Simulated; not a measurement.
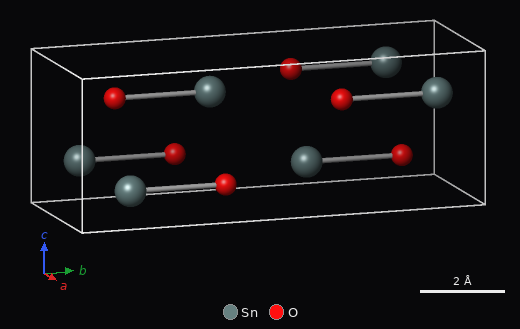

Reference structure: a symmetric starting cell of SnO (made from another compound by putting O in place of Se). Style: ball-and-stick. Shown: the conventional cell (2 times the calculation's cell), slightly off an axis. Lengths and directions refer to the drawn axes.

Method: DFT PBE, scalar-relativistic, plane waves, PAW. Settings: plane-wave cutoff 420 eV; k-point mesh 12 × 12 × 12; occupations gaussian; smearing width 0.1 eV; no spin polarisation.

The variant: All lengths are scaled by +0.8 % (volume +2.3 %), the atoms keeping their fractional coordinates. No relaxation follows. The starting cell wasn't computed here and needn't be at equilibrium, so pressure and forces aren't due to the change alone.

**Predict the response.**

Among the bonded contacts that change: O–Sn 2.417 → 2.435 Å. The space group stays Cmcm (No. 63). The pressure is −11.0 GPa (not all of it need come from the change, since the unchanged cell can be under pressure at this level too). The principal stresses (compression positive) are −9.2 GPa along b, −10.6 GPa along c, −13.3 GPa along a. The largest forces, 1.8 eV/Å, act on 2 Sn atoms of the calculation's cell.

Run time: the PBE single point behind this (4 atoms in its input) took 50 s of wall time on one thread (processor not recorded). The program was a development build.
